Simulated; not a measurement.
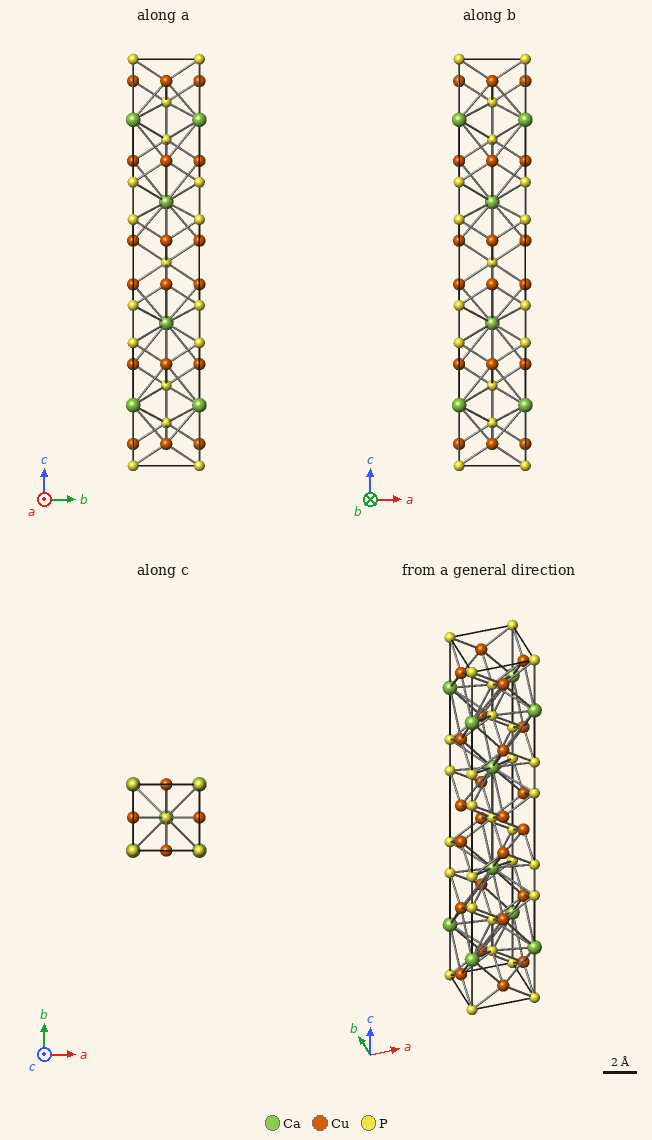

This ball-and-stick model is shown along the a axis, along the b axis, along the c axis and from a general direction. The box is the conventional unit cell; atoms on or close to its faces, edges and corners are drawn wherever they repeat.

Edges and angles: a = 4.02 Å, b = 4.02 Å, c = 24.65 Å, α = 90.00°, β = 90.00°, γ = 90.00°.

Treated as bonds: Ca–Cu up to 3.49 Å, Ca–P up to 3.68 Å, Cu–P up to 3.01 Å, P–P up to 2.48 Å (cut-off distances).

**What composition does the cell have?**

Ca₂Cu₆P₅. The cell holds 4 Ca, 12 Cu, 10 P, counting shared atoms by their share.

**Lattice type?**

Body-centred tetragonal.

Origin of the cell: a structure listed in the Materials Project. Earlier steps of the study may have refined or changed the cell and positions. The program was used for an electronic-structure calculation on it.

At this level of theory the cell isn't at rest (stretched, at -8 GPa), so its distances can differ from those at equilibrium, the more so the softer the solid.

Run time: the LDA single point behind this (13 atoms in its input) took 8.4 s of wall time on 8 threads of Intel Xeon 6975P-C (Granite Rapids), with a peak memory of 1.5 GiB. The host was shared, so the time is rough. The program was a development build.
